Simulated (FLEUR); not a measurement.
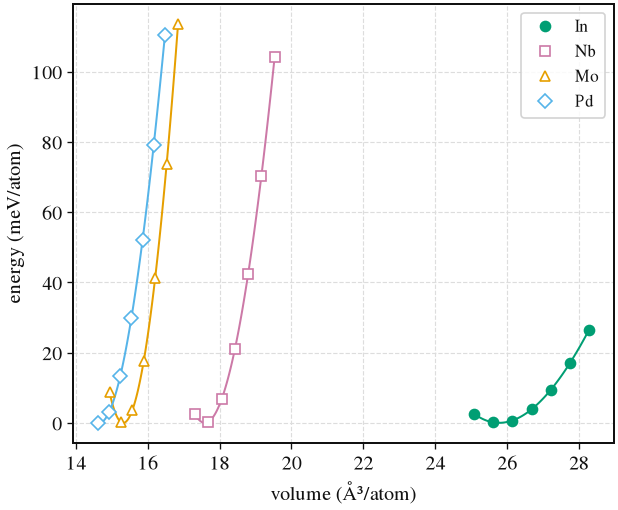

The plot gives the computed energy against volume, with one curve for each element, for In, Mo, Nb and Pd (all in space group Im-3m (No. 229)).

How it was computed, with FLEUR MaX-R8.1 (later development tree): all-electron LAPW DFT, no spin polarisation; energies at scaled volumes of the given cell, shape and fractions fixed, counted from the fit's minimum, third-order Birch-Murnaghan fit. Level: PBEsol.

occupations Fermi–Dirac; smearing width 0.05 eV; potentials all electron.

Settings that differ: In: k mesh 10×10×10; Nb: k mesh 11×11×11; Mo: k mesh 12×12×12; Pd: k mesh 12×12×12.

Give the values behind the plot as a table.

In:
```csv
volume (Å³/atom),energy (meV/atom)
25.08,2.60
25.62,0.14
26.15,0.66
26.69,3.85
27.22,9.38
27.75,17.02
28.29,26.51
```

Nb:
```csv
volume (Å³/atom),energy (meV/atom)
17.32,2
17.69,0
18.06,7
18.43,21
18.80,42
19.17,70
19.53,104
```

Mo:
```csv
volume (Å³/atom),energy (meV/atom)
14.94,9
15.26,0
15.57,4
15.89,18
16.21,41
16.53,74
16.85,114
```

Pd:
```csv
volume (Å³/atom),energy (meV/atom)
14.61,0
14.93,3
15.24,13
15.55,30
15.86,52
16.17,79
16.48,110
```

Note: the fit and the printed pressures may not fully agree, or the minimum may lie near the end of the range (Pd).
